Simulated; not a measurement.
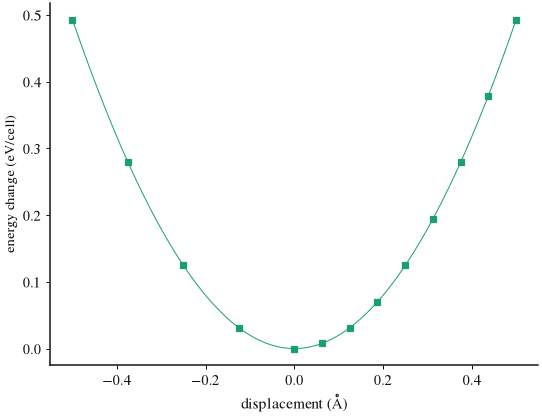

Calculation: all atoms of one element of a crystal moved along a line, all else fixed, by plane-wave density functional theory with PAW datasets, free energies less that of the undisturbed cell; scalar-relativistic. Level: r2SCAN, no spin polarisation.

wave cutoff 500 eV; k mesh 16×16×16; occupations Gaussian; smearing width 0.15 eV; k shift (0, 0, 0) (mesh steps); start as given; moved element Al; direction (−1, 0, 0) (Cartesian unit vector).

Structure:
```yaml
crystal:
  lattice:
    - [2.99751, 0.00000, 0.00000]
    - [0.00000, 2.99751, 0.00000]
    - [0.00000, 0.00000, 2.99751]
  atoms:
    - { symbol: Al, position: [0.00000, 0.00000, 0.00000] }
    - { symbol: Cu, position: [0.50000, 0.50000, 0.50000] }
```

**Figure.** Energy change against displacement for AlCu, space group Pm-3m (No. 221).

The points at displacement −0.375, −0.125, 0.25 and 0.5 follow from computed ones by symmetry.

The energy rises on both sides of the starting structure, which is therefore the lowest of these points. The energy change is 0.4930 eV/cell at displacement −0.5000 Å and 0.4930 eV/cell at 0.5000 Å; the lowest computed point is at displacement 0.0000 Å (0.0000 eV/cell), and no other minimum shows. The harmonic force constant k (E = k x²/2 near the start) is 3.99 eV/Å².

Caveats: reference crystal is not relaxed.

Cost: 9 of the runs behind this (r2SCAN single point; inputs of 2 atoms) took 22 to 72 s of wall time each (median 53 s), on one thread of AMD EPYC (Zen 3). Launch command: `dft run input.yaml --threads 1 --pin off --max-ram 2560MiB --backend cpu --events-out ev --progress --plain --runs-dir out`. The hosts were shared, and the program was a development build.
